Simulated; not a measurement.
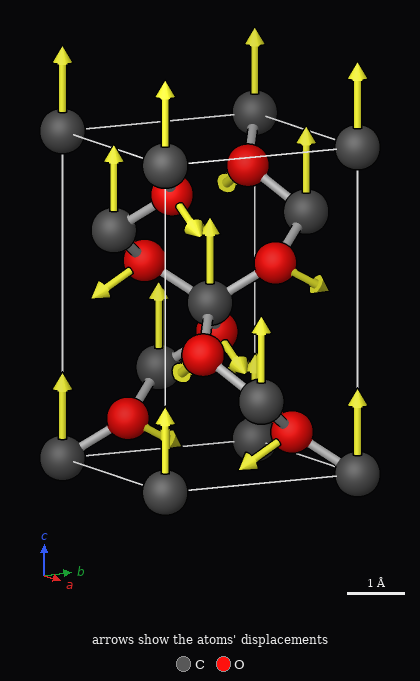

One vibrational mode of crystalline CO₂ at the zone centre. Displacements are drawn as yellow arrows; their common scale and sign are arbitrary. Style: ball-and-stick. Shown: the conventional cell (2 times the calculation's cell), from a free direction. Lengths and directions refer to the drawn axes.

Level of theory: DFT LDA, scalar-relativistic, plane waves, PAW. Set-up: plane-wave cutoff 420 eV; k-point mesh 8 × 8 × 8; occupations fixed; no spin polarisation.

Frequencies are those without the non-analytic (LO–TO) term.

> Describe the mode and give its frequency.

This is the B₂ mode at 706 cm⁻¹, optical level 4 of 11, counted from below, infrared- and Raman-active by symmetry. It mainly bends the C–O bonds; the kinetic energy is shared as O 61 %, C 39 %. Its infrared intensity is 13 (D/Å)²/amu.

Time and hardware: the LDA phonon run behind this took 12 min of wall time on 2 threads of Intel Xeon at 2.5 GHz (Skylake/Cascade Lake), with a peak memory of 1.5 GiB. The host was shared, and the program was a development build.
